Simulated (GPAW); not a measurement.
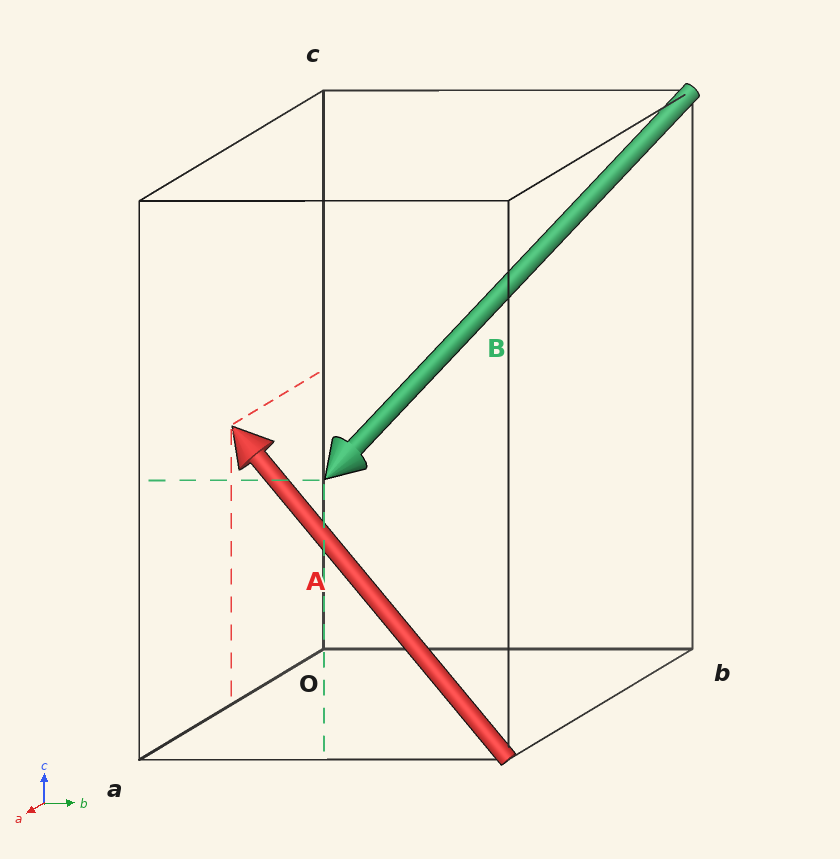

For SnS2, an entry of the Crystallography Open Database, as set up for an electronic-structure calculation: each arrow starts at a corner of the unit cell and ends on its surface; where a tip isn't a corner, dashed lines run from it parallel to the axes. Symmetry computed with spglib at a tolerance of 0.002 Å; standard conventional cell.

a = 3.639 Å, b = 3.639 Å, c = 5.868 Å, α = 90.00°, β = 90.00°, γ = 120.00°.

Index the directions.

Arrow A runs from (1, 1, 0) to (1/2, 0, 1/2), so [−1 −2 1], in four indices [0 −1 1 1]; Arrow B runs from (0, 1, 1) to (1, 1/2, 1/2), so [2 −1 −1], in four indices [5 −4 −1 −3].

How long is the vector ua + vb + wc in each case, and what angles do the directions make?

A 8.612 Å; B 11.275 Å. A–B: 98.6°.

In P-3m1 (No. 164), how many directions are equivalent to A (Laue class -3m, both senses counted)?

6.

Time and hardware: a run of the PBE single point behind this (3 atoms in its input) took 22 s on one thread of Intel Xeon 6975P-C (Granite Rapids). The host was shared with other jobs.
